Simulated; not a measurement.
# Run report: ZrSn15O32 (charge +1), geometry relaxation (part 3 of 3)

The same run, continued: ZrSn15O32 (defect cell, 48 atoms in the cell, total charge +1); DFT PBE, scalar-relativistic, plane waves, PAW, spin-polarised; cutoff 420 eV, 2×2×2 k-mesh, Gaussian smearing of 0.01 eV, collinear spins. The structure derives from a Materials Project entry. It belongs to a series of runs on one base structure; here: Zr on a Sn site (a), charge +1, atoms relaxed at the host's cell.

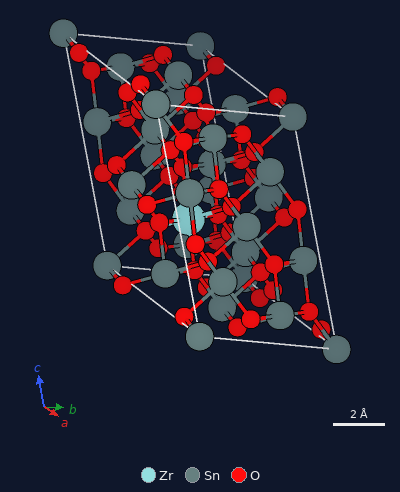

*The geometry at step 2 of the log (ball-and-stick view of the cell of the calculation, seen slightly off an axis).*

## Output, continued
```
  k-point 3 ↓: bands = ["-38.9690", "-17.2905", "-17.1617", "-17.1119", "-12.1507", "-12.1056", "-12.0923", "-12.0801", "-12.0420", "-11.9388", "-11.9353", "-11.9209", "-11.9197", "-11.9101", "-11.8928", "-11.8914", "-11.8823", "-11.8078", "-11.7550", "-11.7166", "-11.6359", "-11.5480", "-11.4747", "-11.4639", "-11.4624", "-11.4504", "-11.4466", "-11.4398", "-11.4309", "-11.4285", "-11.4177", "-11.3882", "-11.3851", "-11.3821", "-11.3346", "-11.3146", "-11.3061", "-11.3043", "-11.2995", "-11.2987",
      "-11.2740", "-11.2614", "-11.2308", "-11.2280", "-11.2274", "-11.2216", "-11.2197", "-11.2171", "-11.2065", "-11.2061", "-11.2019", "-11.2000", "-11.1979", "-11.1978", "-11.1926", "-11.1924", "-11.1911", "-11.1887", "-11.1872", "-11.1837", "-11.1828", "-11.1809", "-11.1792", "-11.1774", "-11.1737", "-11.1708", "-11.1675", "-11.1666", "-11.1648", "-11.1607", "-11.1580", "-11.1559", "-11.1546", "-11.1531", "-11.1522", "-11.1510", "-11.1383", "-11.1369", "-11.1361", "-9.7497",
      "-9.0632", "-9.0566", "-9.0438", "-9.0239", "-8.8126", "-8.6338", "-8.6297", "-8.5650", "-8.4975", "-8.4108", "-8.2245", "-8.0627", "-8.0512", "-8.0359", "-7.9832", "-7.9662", "-7.8967", "-7.5380", "-7.3962", "-7.3695", "-7.2017", "-7.1943", "-7.1239", "-7.1096", "-7.0956", "-6.9376", "-6.8252", "-6.7950", "-6.7888", "-6.7659", "-6.7119", "0.8513", "1.1861", "1.3852", "1.4869", "2.1073", "2.1221", "2.1491", "2.2278", "2.3858",
      "2.4069", "2.5360", "2.6429", "2.7812", "2.8539", "3.5300", "3.5666", "3.6884", "3.6920", "4.2450", "4.3580", "4.3685", "4.5511", "4.7734", "4.7784", "4.8022", "4.8869", "4.9349", "4.9835", "4.9937", "4.9984", "5.0029", "5.0177", "5.0915", "5.1267", "5.3304", "5.4092", "5.4996", "5.5256", "5.6689", "5.8139", "5.8318", "5.9577", "5.9961", "6.0044", "6.0640", "6.1650", "6.2008", "6.2632", "6.2770",
      "6.3668", "6.3938", "6.4578", "6.5108", "6.5945", "6.6401", "6.7275", "6.7368", "6.8981", "6.9074", "7.0078", "7.0696", "7.0781", "7.0795", "7.0801", "7.1550", "7.2183", "7.3551", "7.3988", "7.4003", "7.4117", "7.6267", "7.6542", "7.6613", "7.6740", "7.7013", "7.7097", "7.7338", "7.7533", "7.7673", "7.8356", "7.8808", "7.9045", "7.9207", "7.9341", "7.9415", "7.9438", "7.9463", "7.9495", "7.9590",
      "8.0281", "8.0443", "8.0852", "8.0927", "8.0939", "8.1019", "8.6264", "10.6609", "12.4565", "12.9729", "13.0064", "13.0360", "13.0391", "13.1835", "13.3243", "13.3826", "13.5315", "13.7290", "13.7832", "13.9745", "14.3108", "14.3900", "14.7068", "14.9251", "15.0850", "15.5286", "15.5351", "16.0629", "16.1716", "16.1736", "16.1880", "16.3938", "16.7151", "16.7413", "16.8315", "17.0307", "17.0594", "17.1104", "17.2271", "17.6643",
      "17.8042", "17.8388", "18.0042", "18.3046", "18.6507", "18.6731", "18.6878", "18.6966", "18.7773", "18.7998", "18.8077", "18.9606", "19.1314", "19.1383", "19.2054", "19.2682"]
--- Relaxed structure (2 steps of the walk, 2 accepted, 0 SCFs on fresh bases) ---
  F+E_penalty+E_count = -112717.02523973 eV   max|allowed force component| = 2.489e-2 eV/Å
  atoms:
    - { symbol: Zr, position: [0.5, 0.375, 0.375] }
    - { symbol: Sn, position: [0.5, 0.6256569817, 0.6256569817] }
    - { symbol: Sn, position: [0.0, 0.375, 0.875] }
    - { symbol: Sn, position: [0.0, 0.6249998736, 0.12499987359999998] }
    - { symbol: Sn, position: [0.0, 0.875, 0.375] }
    - { symbol: Sn, position: [-5.551115123125783e-17, 0.12500012640000002, 0.6250001264] }
    - { symbol: Sn, position: [0.5, 0.875, 0.875] }
    - { symbol: Sn, position: [0.5, 0.1243430183, 0.1243430183] }
    - { symbol: Sn, position: [0.5000004726000001, -0.00048741209999997835, 0.49968430365000005] }
    - { symbol: Sn, position: [0.5000004726, 0.25031616895000003, 0.7504878847] }
    - { symbol: Sn, position: [0.9977712162000002, -0.000979751200000031, 0.9990209236000002] }
    - { symbol: Sn, position: [0.9977712162000001, 0.24875029259999992, 0.24875096740000008] }
    - { symbol: Sn, position: [1.0022287838000001, 0.5012497074000001, 0.5012490326000001] }
    - { symbol: Sn, position: [1.0022287838000001, 0.7509797512, 0.7509790764000002] }
    - { symbol: Sn, position: [0.4999995274000001, 0.49968383105, 0.9995121153000001] }
    - { symbol: Sn, position: [0.4999995274, 0.7504874121, 0.25031569635] }
    - { symbol: O, position: [0.49993546210000006, 0.1516685733, 0.34617011850000007] }
    - { symbol: O, position: [0.49993546210000006, 0.4037653436, 0.5982668888] }
    - { symbol: O, position: [0.9995021142000002, 0.15304054530000005, 0.8465972130500004] }
    - { symbol: O, position: [0.9995021142, 0.40290490115, 0.09646156890000007] }
    - { symbol: O, position: [1.0003503682, 0.6534645586999999, 0.3470212803] }
    - { symbol: O, position: [1.0003503682, 0.9033290879, 0.5968858095] }
    - { symbol: O, position: [0.4999257186000001, 0.6533552718000001, 0.8469409222000001] }
    - { symbol: O, position: [0.4999257186, 0.9029847964, 0.09657044680000007] }
    - { symbol: O, position: [0.8093339500999999, 0.5296337896499999, 0.52970016045] }
    - { symbol: O, position: [0.8064956156, 0.7775414866000001, 0.7776126391000001] }
    - { symbol: O, position: [0.30675248600000005, 0.5276045305, 0.029147955499999975] }
    - { symbol: O, position: [0.3059243808, 0.7779238799, 0.27800042910000006] }
    - { symbol: O, position: [0.3067535565, 0.029076956200000018, 0.5276766003] }
    - { symbol: O, position: [0.30592438080000006, 0.27792395170000006, 0.7780005009000001] }
    - { symbol: O, position: [0.8044402988000001, 0.02718198999999999, 0.02725830880000002] }
    - { symbol: O, position: [0.8064956156, 0.2788829765, 0.27895412900000005] }
    - { symbol: O, position: [0.19066604990000002, 0.22036621035, 0.22029983955] }
    - { symbol: O, position: [0.1935043844000001, 0.4711170235, 0.47104587100000006] }
    - { symbol: O, position: [0.6932475139999998, 0.22239546949999994, 0.7208520445] }
    - { symbol: O, position: [0.6940756192000002, 0.47207604830000005, 0.9719994991000002] }
    - { symbol: O, position: [0.6932464435000001, 0.7209230438, 0.22232339969999998] }
    - { symbol: O, position: [0.6940756192000002, 0.9720761201000001, 0.4719995709000001] }
    - { symbol: O, position: [0.1955597012, 0.7228180100000001, 0.7227416912000001] }
    - { symbol: O, position: [0.19350438440000006, 0.9724585133999999, 0.9723873609] }
    - { symbol: O, position: [0.5000645379, 0.34623465640000006, 0.1517331112] }
    - { symbol: O, position: [0.5000645379000002, 0.5983314267, 0.4038298815] }
    - { symbol: O, position: [0.0004978857999999864, 0.34709509885, 0.6535384311] }
    - { symbol: O, position: [0.0004978858000000419, 0.5969594547000001, 0.9034027869500001] }
    - { symbol: O, position: [-0.00035036820000000635, 0.8466709121000001, 0.15311419049999997] }
    - { symbol: O, position: [-0.0003503681999999786, 0.0965354413, 0.4029787197] }
    - { symbol: O, position: [0.5000742813999999, 0.8470152036, 0.6534295531999998] }
    - { symbol: O, position: [0.5000742813999999, 0.0966447282, 0.9030590778] }
--- Löwdin populations: 48 sites ---
  site symbol       q [e]    m [muB]
     0     Zr     10.4158    -0.0048
     1     Sn     12.2621    -0.0015
     2     Sn     12.2657    -0.0016
     3     Sn     12.2633    -0.0016
     4     Sn     12.2657    -0.0016
     5     Sn     12.2633    -0.0016
     6     Sn     12.2611    -0.0015
     7     Sn     12.2621    -0.0015
     8     Sn     12.2677    -0.0015
     9     Sn     12.2677    -0.0015
    10     Sn     12.2647    -0.0015
    11     Sn     12.2647    -0.0015
    12     Sn     12.2647    -0.0015
    13     Sn     12.2647    -0.0015
    14     Sn     12.2677    -0.0015
    15     Sn     12.2677    -0.0015
    16      O      6.7445     0.0153
    17      O      6.7445     0.0153
    18      O      6.7752     0.0173
    19      O      6.7752     0.0173
    20      O      6.7752     0.0173
    21      O      6.7752     0.0173
    22      O      6.7777     0.0155
    23      O      6.7777     0.0155
    24      O      6.7420     0.0189
    25      O      6.7753     0.0159
    26      O      6.7758     0.0167
    27      O      6.7758     0.0179
    28      O      6.7758     0.0167
    29      O      6.7758     0.0179
    30      O      6.7768     0.0162
    31      O      6.7753     0.0159
    32      O      6.7420     0.0189
    33      O      6.7753     0.0159
    34      O      6.7758     0.0167
    35      O      6.7758     0.0179
    36      O      6.7758     0.0167
    37      O      6.7758     0.0179
    38      O      6.7768     0.0162
    39      O      6.7753     0.0159
    40      O      6.7445     0.0153
    41      O      6.7445     0.0153
    42      O      6.7752     0.0173
    43      O      6.7752     0.0173
    44      O      6.7752     0.0173
    45      O      6.7752     0.0173
    46      O      6.7777     0.0155
    47      O      6.7777     0.0155
  spilling = 0.004785 (of n_electrons = 413.000000)
```

## File populations.tsv
```
# site	symbol	l	j	q_up	q_dn
# orbitals = lowdin
# n_electrons = 413.000000
# spilling = 0.004785
0	Zr	0_4S	-	0.974954	0.974951
0	Zr	0_5S	-	0.190559	0.190866
0	Zr	1_4P	-	2.990772	2.990698
0	Zr	2_4D	-	1.049239	1.053802
1	Sn	0_5S	-	0.441811	0.442284
1	Sn	1_5P	-	0.691643	0.692662
1	Sn	2_4D	-	4.996859	4.996845
2	Sn	0_5S	-	0.444679	0.445167
2	Sn	1_5P	-	0.690528	0.691677
2	Sn	2_4D	-	4.996827	4.996814
3	Sn	0_5S	-	0.443985	0.444482
3	Sn	1_5P	-	0.690058	0.691204
3	Sn	2_4D	-	4.996815	4.996804
4	Sn	0_5S	-	0.444679	0.445167
4	Sn	1_5P	-	0.690531	0.691680
4	Sn	2_4D	-	4.996827	4.996814
5	Sn	0_5S	-	0.443985	0.444482
5	Sn	1_5P	-	0.690058	0.691204
5	Sn	2_4D	-	4.996815	4.996804
6	Sn	0_5S	-	0.442023	0.442504
6	Sn	1_5P	-	0.690959	0.692024
6	Sn	2_4D	-	4.996796	4.996767
7	Sn	0_5S	-	0.441811	0.442284
7	Sn	1_5P	-	0.691643	0.692662
7	Sn	2_4D	-	4.996859	4.996845
8	Sn	0_5S	-	0.444042	0.444503
8	Sn	1_5P	-	0.692222	0.693293
8	Sn	2_4D	-	4.996824	4.996811
9	Sn	0_5S	-	0.444042	0.444503
9	Sn	1_5P	-	0.692222	0.693293
9	Sn	2_4D	-	4.996824	4.996811
10	Sn	0_5S	-	0.444157	0.444653
10	Sn	1_5P	-	0.690640	0.691665
10	Sn	2_4D	-	4.996799	4.996786
11	Sn	0_5S	-	0.444157	0.444653
11	Sn	1_5P	-	0.690640	0.691665
11	Sn	2_4D	-	4.996799	4.996786
12	Sn	0_5S	-	0.444157	0.444653
12	Sn	1_5P	-	0.690640	0.691665
12	Sn	2_4D	-	4.996799	4.996786
13	Sn	0_5S	-	0.444157	0.444653
13	Sn	1_5P	-	0.690640	0.691665
13	Sn	2_4D	-	4.996799	4.996786
14	Sn	0_5S	-	0.444042	0.444503
14	Sn	1_5P	-	0.692222	0.693293
14	Sn	2_4D	-	4.996824	4.996811
15	Sn	0_5S	-	0.444042	0.444503
15	Sn	1_5P	-	0.692222	0.693293
15	Sn	2_4D	-	4.996824	4.996811
16	O	0_2S	-	0.863466	0.863274
16	O	1_2P	-	2.516427	2.501310
17	O	0_2S	-	0.863466	0.863274
17	O	1_2P	-	2.516427	2.501310
18	O	0_2S	-	0.866561	0.866331
18	O	1_2P	-	2.529681	2.512588
19	O	0_2S	-	0.866561	0.866331
19	O	1_2P	-	2.529681	2.512588
20	O	0_2S	-	0.866562	0.866332
20	O	1_2P	-	2.529680	2.512588
21	O	0_2S	-	0.866562	0.866332
21	O	1_2P	-	2.529680	2.512588
22	O	0_2S	-	0.866254	0.866061
22	O	1_2P	-	2.530347	2.515030
23	O	0_2S	-	0.866254	0.866061
23	O	1_2P	-	2.530347	2.515030
24	O	0_2S	-	0.864504	0.864231
24	O	1_2P	-	2.515969	2.497327
25	O	0_2S	-	0.866646	0.866421
25	O	1_2P	-	2.528928	2.513263
26	O	0_2S	-	0.867097	0.866876
26	O	1_2P	-	2.529148	2.512666
27	O	0_2S	-	0.866219	0.865972
27	O	1_2P	-	2.530603	2.512964
28	O	0_2S	-	0.867096	0.866876
28	O	1_2P	-	2.529148	2.512670
29	O	0_2S	-	0.866219	0.865972
29	O	1_2P	-	2.530603	2.512964
30	O	0_2S	-	0.865779	0.865564
30	O	1_2P	-	2.530750	2.514741
31	O	0_2S	-	0.866646	0.866421
31	O	1_2P	-	2.528928	2.513263
32	O	0_2S	-	0.864504	0.864231
32	O	1_2P	-	2.515969	2.497327
33	O	0_2S	-	0.866646	0.866421
33	O	1_2P	-	2.528928	2.513263
34	O	0_2S	-	0.867097	0.866876
34	O	1_2P	-	2.529148	2.512666
35	O	0_2S	-	0.866219	0.865972
35	O	1_2P	-	2.530603	2.512964
36	O	0_2S	-	0.867096	0.866876
36	O	1_2P	-	2.529148	2.512670
37	O	0_2S	-	0.866219	0.865972
37	O	1_2P	-	2.530603	2.512964
38	O	0_2S	-	0.865779	0.865564
38	O	1_2P	-	2.530750	2.514741
39	O	0_2S	-	0.866646	0.866421
39	O	1_2P	-	2.528928	2.513263
40	O	0_2S	-	0.863466	0.863274
40	O	1_2P	-	2.516427	2.501310
41	O	0_2S	-	0.863466	0.863274
41	O	1_2P	-	2.516427	2.501310
42	O	0_2S	-	0.866561	0.866331
42	O	1_2P	-	2.529681	2.512588
43	O	0_2S	-	0.866561	0.866331
43	O	1_2P	-	2.529681	2.512588
44	O	0_2S	-	0.866562	0.866332
44	O	1_2P	-	2.529680	2.512588
45	O	0_2S	-	0.866562	0.866332
45	O	1_2P	-	2.529680	2.512588
46	O	0_2S	-	0.866254	0.866061
46	O	1_2P	-	2.530347	2.515030
47	O	0_2S	-	0.866254	0.866061
47	O	1_2P	-	2.530347	2.515030
```

## Trajectory as extended XYZ (Å, eV, eV/Å), 2 frames, from step=1 to step=2
```
48
Lattice="4.8265 -4.8284 -6.4763 4.8265 4.8284 6.4763 -4.8265 -4.8284 6.4763" Properties=species:S:1:pos:R:3:forces:R:3 step=1 energy=-112717.02524
Zr    2.4133   -2.4142    1.6191    0.0000   0.0000   0.0000
Sn    2.4133   -2.4142    4.8658    0.0000   0.0000   0.0131
Sn   -2.4133   -2.4142    8.0954    0.0000   0.0000   0.0000
Sn    2.4133    2.4142    4.8572    0.0000   0.0000   0.0001
Sn    2.4133    2.4142    8.0954    0.0000   0.0000   0.0000
Sn   -2.4133   -2.4142    4.8573    0.0000   0.0000  -0.0001
Sn    2.4133   -2.4142    8.0954    0.0000   0.0000   0.0000
Sn    2.4133   -2.4142   -1.6276    0.0000   0.0000  -0.0131
Sn   -0.0008   -4.8292   -0.0052    0.0012   0.0012   0.0057
Sn   -0.0008   -4.8292    3.2434    0.0012   0.0012  -0.0057
Sn   -0.0108   -9.6460    0.0017   -0.0125   0.0125  -0.0196
Sn    4.8158   -4.8176   -3.2399   -0.0125   0.0125   0.0196
Sn    4.8373   -4.8391    0.0017    0.0125  -0.0125  -0.0196
Sn    4.8373   -4.8391    3.2364    0.0125  -0.0125   0.0196
Sn    0.0008   -4.8275    6.4711   -0.0012  -0.0012   0.0057
Sn    4.8273    0.0008    3.2434   -0.0012  -0.0012  -0.0057
O     1.4742   -3.3530   -0.0136   -0.0159  -0.0163  -0.0096
O     1.4742   -3.3530    3.2517   -0.0159  -0.0163   0.0096
O     1.4767   -8.1747    0.0009   -0.0121  -0.0092   0.0006
O     6.3032   -3.3463   -3.2390   -0.0121  -0.0092  -0.0006
O     6.3073   -3.3504    0.0009   -0.0088  -0.0125   0.0005
O     6.3073   -3.3504    3.2373   -0.0088  -0.0125  -0.0005
O     1.4786   -3.3485    6.4787   -0.0244  -0.0248  -0.0028
O     6.3051    1.4798    3.2358   -0.0244  -0.0248   0.0028
O     3.9059   -3.9081    1.6191    0.0004  -0.0001   0.0000
O     3.8922   -3.8944    4.8486   -0.0107   0.0111   0.0157
O     3.8864    0.9256    1.6191   -0.0143   0.0137   0.0000
O     3.8894    0.9367    4.8572   -0.0179   0.0183   0.0000
O    -0.9259   -3.8885    1.6191   -0.0133   0.0147   0.0000
O    -0.9371   -3.8917    4.8572   -0.0179   0.0183   0.0000
O     3.8823   -3.8845   -4.8572   -0.0210   0.0213   0.0000
O     3.8922   -3.8944   -1.6104   -0.0107   0.0111  -0.0157
O     0.9206   -0.9203    1.6191   -0.0004   0.0001   0.0000
O     0.9343   -0.9340    4.8486    0.0107  -0.0111   0.0157
O     0.9402   -5.7540    1.6191    0.0143  -0.0137   0.0000
O     0.9371   -5.7651    4.8572    0.0179  -0.0183   0.0000
O     5.7525   -0.9398    1.6191    0.0133  -0.0147   0.0000
O     5.7636   -0.9367    4.8572    0.0179  -0.0183   0.0000
O     0.9442   -0.9439    8.0954    0.0210  -0.0213   0.0000
O     0.9343   -0.9340   11.3423    0.0107  -0.0111  -0.0157
O     3.3523   -1.4754   -0.0136    0.0159   0.0163  -0.0096
O     3.3523   -1.4754    3.2517    0.0159   0.0163   0.0096
O    -1.4767   -1.4820    6.4772    0.0121   0.0092   0.0006
O    -1.4767   -1.4820    9.7136    0.0121   0.0092  -0.0006
O     3.3458    3.3504    6.4772    0.0088   0.0125   0.0005
O    -1.4807   -1.4779    3.2373    0.0088   0.0125  -0.0005
O     3.3480   -1.4798    6.4787    0.0244   0.0248  -0.0028
O    -1.4786   -6.3082    3.2358    0.0244   0.0248   0.0028
48
Lattice="4.8265 -4.8284 -6.4763 4.8265 4.8284 6.4763 -4.8265 -4.8284 6.4763" Properties=species:S:1:pos:R:3:forces:R:3 step=2 energy=-112717.02524
Zr    2.4133   -2.4142    1.6191    0.0000   0.0000   0.0000
Sn    2.4133   -2.4142    4.8658    0.0000   0.0000   0.0131
Sn   -2.4133   -2.4142    8.0954    0.0000   0.0000   0.0000
Sn    2.4133    2.4142    4.8572    0.0000   0.0000   0.0001
Sn    2.4133    2.4142    8.0954    0.0000   0.0000   0.0000
Sn   -2.4133   -2.4142    4.8573    0.0000   0.0000  -0.0001
Sn    2.4133   -2.4142    8.0954    0.0000   0.0000   0.0000
Sn    2.4133   -2.4142   -1.6276    0.0000   0.0000  -0.0131
Sn   -0.0008   -4.8292   -0.0052    0.0012   0.0012   0.0058
Sn   -0.0008   -4.8292    3.2434    0.0012   0.0012  -0.0058
Sn   -0.0108   -9.6460    0.0017   -0.0125   0.0125  -0.0195
Sn    4.8158   -4.8176   -3.2399   -0.0125   0.0125   0.0195
Sn    4.8373   -4.8391    0.0017    0.0125  -0.0125  -0.0195
Sn    4.8373   -4.8391    3.2364    0.0125  -0.0125   0.0195
Sn    0.0008   -4.8275    6.4711   -0.0012  -0.0012   0.0058
Sn    4.8273    0.0008    3.2434   -0.0012  -0.0012  -0.0058
O     1.4742   -3.3530   -0.0136   -0.0159  -0.0162  -0.0093
O     1.4742   -3.3530    3.2517   -0.0159  -0.0162   0.0093
O     1.4767   -8.1747    0.0009   -0.0122  -0.0092   0.0006
O     6.3032   -3.3463   -3.2390   -0.0122  -0.0092  -0.0006
O     6.3073   -3.3504    0.0009   -0.0088  -0.0126   0.0006
O     6.3073   -3.3504    3.2373   -0.0088  -0.0126  -0.0006
O     1.4786   -3.3485    6.4787   -0.0245  -0.0249  -0.0027
O     6.3051    1.4798    3.2358   -0.0245  -0.0249   0.0027
O     3.9059   -3.9081    1.6191    0.0002   0.0002   0.0000
O     3.8922   -3.8944    4.8486   -0.0108   0.0112   0.0157
O     3.8864    0.9256    1.6191   -0.0143   0.0136   0.0000
O     3.8894    0.9367    4.8572   -0.0179   0.0183   0.0000
O    -0.9259   -3.8885    1.6191   -0.0132   0.0147   0.0000
O    -0.9371   -3.8917    4.8572   -0.0179   0.0183   0.0000
O     3.8823   -3.8845   -4.8572   -0.0210   0.0214   0.0000
O     3.8922   -3.8944   -1.6104   -0.0108   0.0112  -0.0157
O     0.9206   -0.9203    1.6191   -0.0002  -0.0002   0.0000
O     0.9343   -0.9340    4.8486    0.0108  -0.0112   0.0157
O     0.9402   -5.7540    1.6191    0.0143  -0.0136   0.0000
O     0.9371   -5.7651    4.8572    0.0179  -0.0183   0.0000
O     5.7525   -0.9398    1.6191    0.0132  -0.0147   0.0000
O     5.7636   -0.9367    4.8572    0.0179  -0.0183   0.0000
O     0.9442   -0.9439    8.0954    0.0210  -0.0214   0.0000
O     0.9343   -0.9340   11.3423    0.0108  -0.0112  -0.0157
O     3.3523   -1.4754   -0.0136    0.0159   0.0162  -0.0093
O     3.3523   -1.4754    3.2517    0.0159   0.0162   0.0093
O    -1.4767   -1.4820    6.4772    0.0122   0.0092   0.0006
O    -1.4767   -1.4820    9.7136    0.0122   0.0092  -0.0006
O     3.3458    3.3504    6.4772    0.0088   0.0126   0.0006
O    -1.4807   -1.4779    3.2373    0.0088   0.0126  -0.0006
O     3.3480   -1.4798    6.4787    0.0245   0.0249  -0.0027
O    -1.4786   -6.3082    3.2358    0.0245   0.0249   0.0027
```

## Summary

| quantity | value |
| --- | --- |
| outcome | converged |
| electrons treated | 413 |
| free energy | −112717.0252 eV |
| Fermi energy | 8.460 eV |
| gap on the k-point mesh | none (metallic) |
| net moment of the cell | 0.50 μB |
| integrated absolute moment | 0.55 μB |
| final volume | 603.70 Å³ |
| largest force (length of the vector) at the end | 0.035 eV/Å |
| hardware | 4 threads of Arm Neoverse V1, 24 GiB of memory available, shared host |
| wall time | 2.2 min (CPU time 8.7 min) |
| peak memory | 3.2 GiB |
